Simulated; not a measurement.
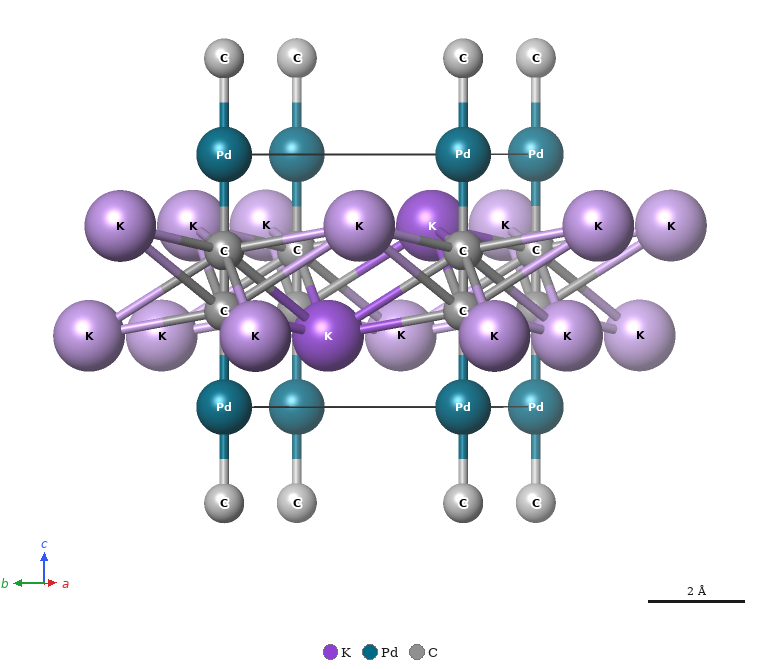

*The input geometry (ball-and-stick view of the cell of the calculation, seen at an oblique angle; neighbours outside the cell are drawn fainter). An atom can appear more than once, as a periodic image.*

## Band-structure calculation, with input and output: K₂PdC₂

The run: band-structure calculation of K₂PdC₂ (P-3m1, 5 atoms in the cell). Method and program: DFT, r2SCAN, plane waves, PAW, no spin polarisation.

The structure derives from a Materials Project entry. The geometry comes from this level: r2SCAN (a point of a series of strains).

### What the program printed
```
scf.n_extra_bands = 5 over 22 filled bands (N_el = 44.0): the run solves 27 bands
Engine: dft, aarch64-unknown-linux-gnu
Pseudopotentials: kind: paw
Pseudopotential: K, paw, valence charge 9, recommended cutoff 500 eV (meta_gga), K.paw
Pseudopotential: Pd, paw, valence charge 18, recommended cutoff 500 eV (meta_gga), Pd.paw
Pseudopotential: C, paw, valence charge 4, recommended cutoff 500 eV (meta_gga), C.paw
Functional definition: r2SCAN
  parameter k0 = 0.174
  parameter k1 = 0.065
  parameter a1 = 4.9479
  exchange = r2scan_x(k0 = k0, k1 = k1, a1 = a1)
  correlation = r2scan_c
Crystal: 5 atoms, lattice volume = 119.106 Å³
Basis set: ecut = 500 eV, 3043 PW (Γ), exchange–correlation on 160×160×160 points (64 copies of the dense FFT grid, shifted against one another)
Bands: 27, of which v1, the nominal top of the filled ones, is band 22 counted from 1 (21 counted from 0)
Symmetry: 12 space group operations
Space group: P-3m1 (ITA 164), of the structure as read, at distance tolerance 4.9e-5 Å
k-points: 34 of 216
Non-local potential: K, projectors of the file, l = 0: 3, l = 1: 2, l = 2: 2
Non-local potential: Pd, projectors of the file, l = 0: 2, l = 1: 2, l = 2: 2, l = 3: 1
Non-local potential: C, projectors of the file, l = 0: 2, l = 1: 2, l = 2: 1
PAW form: soft (Blöchl's): semilocal exchange-correlation on the pseudo side does not see the compensation charge
PAW frozen core: K, regenerated for the run's functional (the file was generated under x = pbe(κ = 0.804, μ = 0.2195149727645171), c = pbe(β = 0.06672455060314922))
PAW frozen core: Pd, regenerated for the run's functional (the file was generated under x = pbe(κ = 0.804, μ = 0.2195149727645171), c = pbe(β = 0.06672455060314922))
PAW frozen core: C, regenerated for the run's functional (the file was generated under x = pbe(κ = 0.804, μ = 0.2195149727645171), c = pbe(β = 0.06672455060314922))
PAW one-centre angular grid: K, 302 points (default); XC on 160 Gauss nodes
PAW one-centre angular grid: Pd, 590 points (default); XC on 160 Gauss nodes
PAW one-centre angular grid: C, 302 points (default); XC on 239 of its mesh's 2573 points in the sphere
Initial density: superposition of atomic densities (neutral atoms: chi_scale 0, normalization atom), corrected by the library's trained network
Initial wavefunctions: pseudopotential atomic-orbital guess
Functional: x = r2scan, c = r2scan; τ floored in thin density (d = 2e-4 eV/Å³)
SCF iter   1: F=—  HF=-10574.334239 eV  |F-HF|=—  |Δ(HF+E_count)|=         —  Δρ=6.95e-3  dr2=4.83e-2  dr2_τ=3.09e-1  ethr=1.77e-3  ⟨swp⟩=4.6  Hψ=3475  notcnv=0  defer=96
preconditioner: auto → Resta (q_TF=auto, 2.311 Å⁻¹)  ε∞=3.6  [insulator: Δε(μ)=1.658 eV  Ē_g=11.993 eV  n_scr=20 (ndim 8)  ℏωp=19.2 eV  f_vac=0.152  ε∞_Penn≈3.6]
SCF iter   2: F=—  HF=-10574.364778 eV  |F-HF|=—  |Δ(HF+E_count)|=   3.05e-2  Δρ=4.06e-3  dr2=9.19e-3  dr2_τ=1.80e-3  ethr=1.10e-4  ⟨swp⟩=2.1  Hψ=1602  notcnv=0  defer=101
SCF iter   3: F=—  HF=-10574.362121 eV  |F-HF|=—  |Δ(HF+E_count)|=   2.66e-3  Δρ=1.87e-3  dr2=2.49e-3  dr2_τ=2.08e-4  ethr=2.09e-5  ⟨swp⟩=2.0  Hψ=1667  notcnv=0  defer=101
SCF iter   4: F=—  HF=-10574.361432 eV  |F-HF|=—  |Δ(HF+E_count)|=   6.88e-4  Δρ=8.10e-4  dr2=3.99e-4  dr2_τ=2.34e-5  ethr=5.66e-6  ⟨swp⟩=2.1  Hψ=1150  notcnv=0  defer=101
SCF iter   5: F=—  HF=-10574.361316 eV  |F-HF|=—  |Δ(HF+E_count)|=   1.17e-4  Δρ=1.92e-4  dr2=2.32e-5  dr2_τ=1.77e-6  ethr=9.06e-7  ⟨swp⟩=2.1  Hψ=1215  notcnv=0  defer=94
SCF iter   6: F=—  HF=-10574.361317 eV  |F-HF|=—  |Δ(HF+E_count)|=   1.03e-6  Δρ=3.99e-5  dr2=1.35e-6  dr2_τ=9.77e-8  ethr=5.27e-8  ⟨swp⟩=2.2  Hψ=1422  notcnv=0  defer=42
SCF iter   7: F=-10574.361317 eV  HF=-10574.361317 eV  |F-HF|=2.58e-8  |Δ(HF+E_count)|=   3.47e-7  Δρ=5.72e-6  dr2=3.54e-8  dr2_τ=2.13e-9  ethr=2.27e-10  ⟨swp⟩=13.6  Hψ=8124  notcnv=0
SCF 1 converged in 7 iterations: F = -10574.361317 eV  dr2 = 3.54e-8
  greatest PAW one-centre occupation: 1.003 electrons in one spin orbital (limit 2), on the Pd atom at site 2 (counted from 0), in its partial waves of l = 0
```

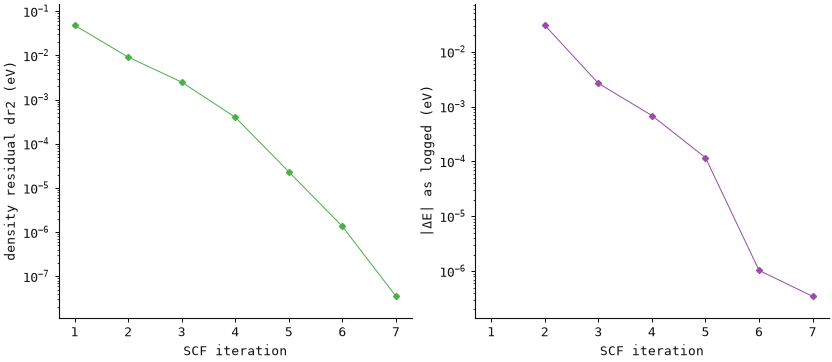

*Convergence of the self-consistent field: density residual dr2 and size of the energy change against the SCF iteration.*

The residual falls at every step.

```
NSCF: frozen V_eff on 7 k-points
SCF converged after 7 iterations
Free energy (F): -10574.361317 eV
Harris-Foulkes:  -10574.361317 eV  (|F-HF|=2.58e-8)
Internal energy: -10574.361317 eV  (E = F + TS)
E sigma→0 (E₀):  -10574.361317 eV
Fermi energy:    4.898061 eV
--- Per-component energies (eV) ---
  E_band       = -620.943939
  E_kinetic    = 1198.810720
  E_local      = -4903.301067  (includes V_loc(G=0)·N_el)
  E_nonlocal   = 296.420355
  E_hartree    = 1942.941458
  E_xc         = -521.365933
  E_vxc        = -735.220107  (∫ρ·V_xc dr)
  E_paw        = -5548.971066  (= ΣΔE_a)
  E_vpaw       = -411.128892  (= ΣTr[D̂ρ^β])
  E_aug_tail   = 0.000109  (compensation charges beyond the density's cutoff)
  E_vtau       = 47.591908  (kinetic-family band-sum trace: ∫τ·v_τ [+ j·A + Jᵃ·Aᵃ] dr)
  E_ewald      = -3038.001888
  E_core_change = -0.894004  (= ΣΔE_core)
  E_smearing   = -0.000000  (= −TS)
  E_closure    = -0.000000  (closes the sum)
  Σ components = -10574.361317   (vs F -10574.361317, Δ=0.00e0)
--- Forces (eV/Å), atoms counted from 1 ---
  atom   1  K     -0.00000000    -0.00000000    -0.00093175
  atom   2  K      0.00000000     0.00000000     0.00093175
  atom   3  Pd     0.00000000    -0.00000000     0.00000000
  atom   4  C     -0.00000000     0.00000000     0.06864269
  atom   5  C      0.00000000    -0.00000000    -0.06864269
  max |Σ_I F_I| component: 2.89e-19 eV/Å
--- Stress (GPa, compression-positive) ---
        0.011017       0.000000       0.000000
        0.000000       0.011017       0.000000
        0.000000       0.000000      -0.127699
  P = ⅓ Tr σ = -0.0352 GPa (-0.352 kbar)
--- Band table (eV; the first three rows and the last of 34) ---
  k-point 0: bands = ["-80.5033", "-45.6925", "-45.2750", "-45.2750", "-26.4032", "-26.3575", "-9.4548", "-9.1615", "-9.1615", "-9.0876", "-9.0364", "-9.0364", "-8.9555", "-0.3474", "-0.1772", "2.3800", "2.3800", "2.9653", "2.9653", "3.4414", "3.6823", "3.6823", "9.3361", "9.6025", "10.5099", "10.5099", "11.0532"]
  k-point 1: bands = ["-80.5033", "-45.6926", "-45.2750", "-45.2750", "-26.4012", "-26.3594", "-9.4419", "-9.1550", "-9.1550", "-9.1152", "-9.0426", "-9.0426", "-8.9154", "-1.3859", "1.0210", "1.9676", "1.9676", "3.4819", "3.5604", "3.5604", "3.6860", "3.6860", "9.1790", "9.4987", "9.4987", "9.8615", "11.2727"]
  k-point 2: bands = ["-80.5033", "-45.6926", "-45.2750", "-45.2750", "-26.3966", "-26.3639", "-9.4138", "-9.1600", "-9.1391", "-9.1391", "-9.0580", "-9.0580", "-8.8457", "-2.1534", "1.5859", "1.5859", "2.1700", "3.5454", "3.6759", "3.6759", "4.4271", "4.4271", "8.3805", "8.3805", "9.0320", "9.9190", "11.2724"]
  k-point 33: bands = ["-80.5033", "-45.6926", "-45.2750", "-45.2750", "-26.3788", "-26.3788", "-9.5870", "-9.2891", "-9.2891", "-9.0789", "-9.0331", "-9.0331", "-8.5177", "-2.3281", "1.4177", "1.4177", "2.8863", "3.7094", "3.7094", "4.1941", "4.8426", "4.8426", "7.0632", "7.0632", "10.1871", "10.1871", "10.8857"]
```

### File bands.tsv
```
# k_distance	band_0	band_1	band_2	band_3	band_4	band_5	band_6	band_7	band_8	band_9	band_10	band_11	band_12	band_13	band_14	band_15	band_16	band_17	band_18	band_19	band_20	band_21	band_22	band_23	band_24	band_25	band_26
# fermi_ev = 4.898061
# lock_threshold_ev = 1e-6
# [0, 0, 0] at k_distance = 0.000000
# [0.5, 0, 0] at k_distance = 0.709917
# [0.3333333333, 0.3333333333, 0] at k_distance = 1.119788
# [0, 0, 0.5] at k_distance = 2.133554
# [0.5, 0, 0.5] at k_distance = 2.843471
# [0.3333333333, 0.3333333333, 0.5] at k_distance = 3.253341
# [0, 0.5, 0.5] at k_distance = 3.663212
# levels_relative_to = fermi_ev
# free_energy_ev = -10574.361317
# largest_residual_norms_ev = 5.809e-4 9.438e-4 9.079e-4 9.578e-4 9.981e-4 1.152e-3 2.415e-4 2.303e-4 2.173e-4 2.377e-4 2.326e-4 2.324e-4 4.252e-4 8.709e-4 1.232e-3 1.328e-3 1.196e-3 1.084e-3 1.347e-3 1.151e-3 1.469e-3 1.688e-3 7.108e-4 1.072e-3 8.407e-4 1.259e-3 1.531e-3
0.000000	-85.401357	-50.590608	-50.173065	-50.173065	-31.301265	-31.255595	-14.352889	-14.059565	-14.059565	-13.985614	-13.934454	-13.934454	-13.853584	-5.245483	-5.075278	-2.518107	-2.518107	-1.932798	-1.932798	-1.456679	-1.215757	-1.215757	4.438082	4.704412	5.611839	5.611839	6.155173
0.709917	-85.401356	-50.590600	-50.173111	-50.173085	-31.284629	-31.269883	-14.553484	-14.141785	-14.099635	-14.042194	-13.965266	-13.912839	-13.494981	-5.200138	-4.951194	-2.817861	-2.422658	-1.987375	-1.894761	-1.297586	-1.127993	-0.488475	2.734632	3.877071	5.019068	5.867889	6.247565
1.119788	-85.401353	-50.590580	-50.173102	-50.173102	-31.277106	-31.277106	-14.590730	-14.121393	-14.121393	-13.989226	-13.989226	-13.916539	-13.486396	-5.195952	-4.932818	-2.636216	-2.636216	-1.936457	-1.936457	-1.197763	-1.197763	-0.412994	3.102061	3.102061	5.509043	5.509043	5.976142
2.133554	-85.401351	-50.590651	-50.173052	-50.173052	-31.291727	-31.264717	-14.295710	-14.080050	-14.026253	-14.026253	-13.966699	-13.966699	-13.710034	-7.326991	-3.445217	-3.445217	-2.201307	-1.352028	-1.223208	-1.223208	0.000000	0.000000	2.926300	2.926300	4.081199	4.814308	6.830543
2.843471	-85.401348	-50.590625	-50.173125	-50.173076	-31.281647	-31.272400	-14.490451	-14.189513	-14.062721	-14.042362	-13.949735	-13.936595	-13.437880	-7.238539	-3.593829	-3.359735	-2.029876	-1.269350	-1.133626	-0.761570	-0.046608	-0.024581	1.589878	3.117969	5.096427	5.204704	5.810949
3.253341	-85.401349	-50.590632	-50.173098	-50.173098	-31.276870	-31.276870	-14.485033	-14.187194	-14.187194	-13.976965	-13.931181	-13.931181	-13.415732	-7.226157	-3.480359	-3.480359	-2.011769	-1.188671	-1.188671	-0.703995	-0.055426	-0.055426	2.165158	2.165158	5.289086	5.289086	5.987671
3.663212	-85.401348	-50.590625	-50.173125	-50.173076	-31.281647	-31.272400	-14.490451	-14.189513	-14.062721	-14.042362	-13.949735	-13.936595	-13.437880	-7.238539	-3.593829	-3.359735	-2.029876	-1.269350	-1.133626	-0.761570	-0.046608	-0.024581	1.589878	3.117969	5.096427	5.204704	5.810949
```

### File rho_z.tsv
```
# z_ang	rho[e/angstrom^3]
# format = dft-planar-average/11
# lattice	5.109891807	0.000000000	0.000000000
# lattice	-2.554945903	4.425296115	0.000000000
# lattice	0.000000000	0.000000000	5.267202623
# sites	5
# site	19	2.554945903	1.475098705	3.780887374
# site	19	-0.000000000	2.950197410	1.486315250
# site	46	0.000000000	0.000000000	0.000000000
# site	6	0.000000000	0.000000000	3.264108836
# site	6	0.000000000	0.000000000	2.003093787
0.000000	7.695295e-1
0.131680	7.398141e-1
0.263360	6.502861e-1
0.395040	5.132895e-1
0.526720	3.680823e-1
0.658400	2.633779e-1
0.790080	2.246335e-1
0.921760	2.421518e-1
1.053441	2.893014e-1
1.185121	3.430927e-1
1.316801	3.885880e-1
1.448481	4.188948e-1
1.580161	4.305679e-1
1.711841	4.179345e-1
1.843521	3.788410e-1
1.975201	3.245346e-1
2.106881	2.736420e-1
2.238561	2.359204e-1
2.370241	2.104294e-1
2.501921	1.951744e-1
2.633601	1.900968e-1
2.765281	1.951744e-1
2.896961	2.104294e-1
3.028642	2.359204e-1
3.160322	2.736420e-1
3.292002	3.245346e-1
3.423682	3.788410e-1
3.555362	4.179345e-1
3.687042	4.305679e-1
3.818722	4.188948e-1
3.950402	3.885880e-1
4.082082	3.430927e-1
4.213762	2.893014e-1
4.345442	2.421518e-1
4.477122	2.246335e-1
4.608802	2.633779e-1
4.740482	3.680823e-1
4.872162	5.132895e-1
5.003842	6.502861e-1
5.135523	7.398141e-1
```

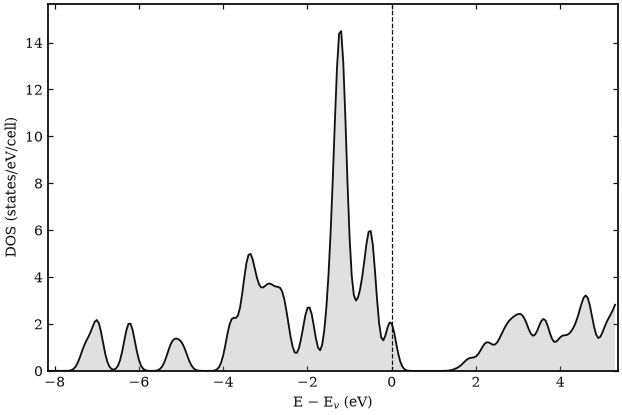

*Density of states (the curve is built from the levels of the k mesh with Gaussians 0.3 eV wide, which also blur the band edges), with energies from the valence-band top.*

There is a gap of 1.59 eV on the k-point mesh. Small ripples come from the finite k-point mesh.

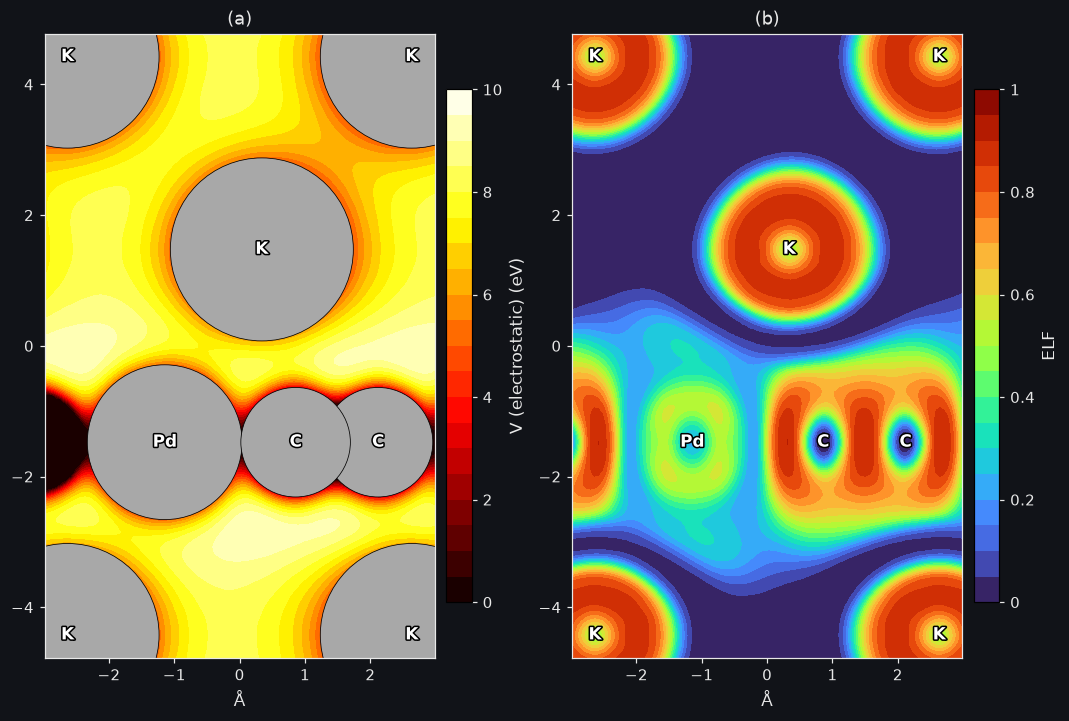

*(a) electrostatic potential (local pseudopotential plus Hartree) felt by an electron; (b) ELF on the (110) plane of the conventional cell. Grey discs, where drawn, cover atomic cores.*

The section cuts through K, Pd and C sites. C–C (1.26 Å): the ELF peaks at about 0.90 between the atoms (inside overlapping PAW spheres, so only a guide); a multiple bond by its length, whose ELF region spreads away from the axis. Pd–C (2.00 Å): the ELF is about 0.25 at the midpoint. K–C (3.44 Å): the ELF is about 0.15 at the midpoint and 0.05 at its lowest between the atoms, which marks a closed-shell, largely ionic contact. The strong features right at K and Pd lie inside the PAW spheres (semicore, d or f shells) and say nothing about bonding. Outside the cores the potential energy rises away from the atoms and is highest about 1.5 Å from the nearest atoms; outside the discs it spans about 9 eV, and its zero is arbitrary. In a PAW calculation such maps are meaningful between the atoms, not at the nuclei.

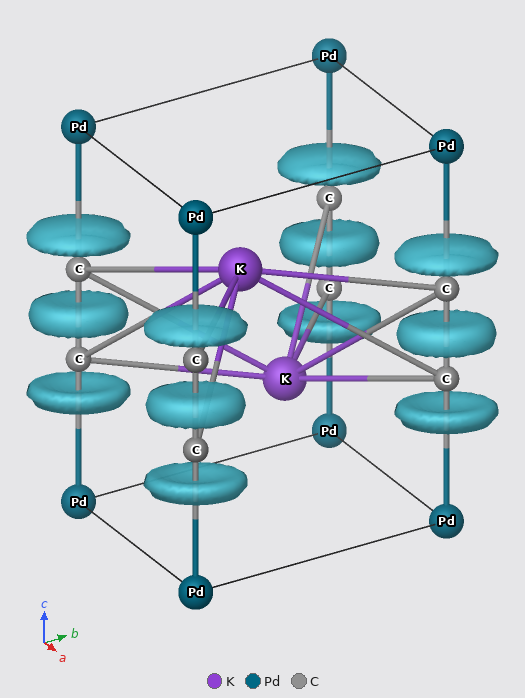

*Isosurface of the electron localisation function at 0.8 (cyan), seen slightly off an axis. Only the valence region is drawn (cores and ρ < 0.01 e/Å³ removed). Sticks mark near contacts. The outline is the cell set on symmetry axes.*

Along the contacts the grid gives the following. C–C (1.26 Å): the ELF peaks at about 0.90 between the atoms (inside overlapping PAW spheres, so only a guide); a double or triple bond. Pd–C (2.00 Å): the ELF is about 0.25 at the midpoint.

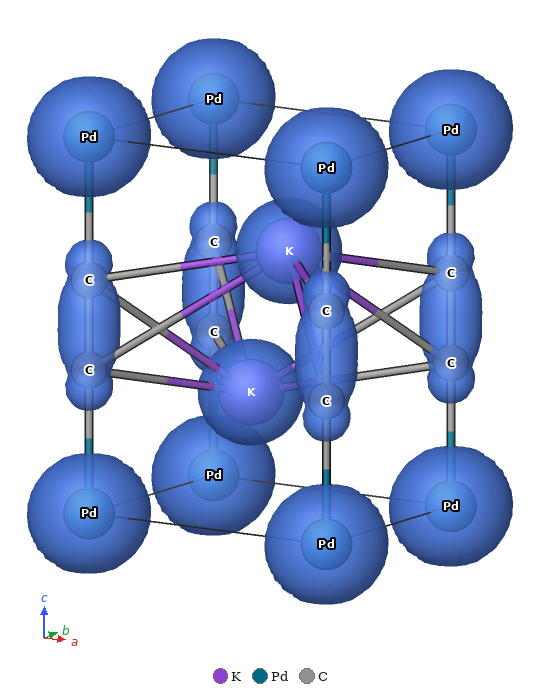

*Isosurface of the valence pseudo-density at 1.5 e/Å³ (blue), seen slightly off an axis. Sticks mark near contacts. The outline is the cell set on symmetry axes.*

At this value the density breaks into separate islands; it holds about 55 % of the electrons treated as valence (semicore included). It is pinched off along the Pd–C (2.00 Å), K–C (3.00 Å) and K–C (3.44 Å) contacts. On the grid the lowest density along these lines, outside the cores, is 2.7 e/Å³ (C–C, 1.26 Å), 0.86 e/Å³ (Pd–C, 2.00 Å), 0.09 e/Å³ (K–C, 3.00 Å) and 0.06 e/Å³ (K–C, 3.44 Å).

The run was set up as follows.

### Input file
```yaml
crystal:
  lattice:
    - [5.1098918068, 0.0, 0.0]
    - [-2.5549459034, 4.4252961153, 0.0]
    - [0.0, 0.0, 5.2672026232]
  atoms:
    - { symbol: K, position: [0.6666666667, 0.3333333333, 0.7178169598] }
    - { symbol: K, position: [0.3333333333, 0.6666666667, 0.2821830402] }
    - { symbol: Pd, position: [0.0, 0.0, 0.0] }
    - { symbol: C, position: [0.0, 0.0, 0.619704437] }
    - { symbol: C, position: [0.0, 0.0, 0.380295563] }
kpoints:
  mp_grid: { grid: [6, 6, 6] }
  band_path:
    path:
      - [0.0, 0.0, 0.0]
      - [0.5, 0.0, 0.0]
      - [0.3333333333, 0.3333333333, 0.0]
      - [0.0, 0.0, 0.5]
      - [0.5, 0.0, 0.5]
      - [0.3333333333, 0.3333333333, 0.5]
      - [0.0, 0.5, 0.5]
    npoints: 1
hamiltonian:
  xc: r2scan
scf:
  occupations: { method: fixed }
  n_extra_bands: 5
output:
  forces: true
  stress: true
  eigenvalues: true
  write_density: true
  write_potential: true
  elf: true
  volumetric_format: npy
```

Command:
```bash
dft run input.yaml --threads 4 --pin off --max-ram 4608MiB --backend cpu --events-out ev --progress --plain --runs-dir out
```

### Summary

- outcome: converged
- space group (tolerance 0.01 Å): P-3m1 (164)
- electrons treated: 44
- free energy: −10574.3613 eV
- Fermi energy: 4.898 eV
- gap on the k-point mesh: 1.59 eV
- pressure: −0.04 GPa
- largest force (length of the vector): 0.069 eV/Å
- hardware: 4 threads of Arm Neoverse V1, 24 GiB of memory available, shared host
- wall time: 5.6 s (CPU time 21 s)
- peak memory: 0.72 GiB
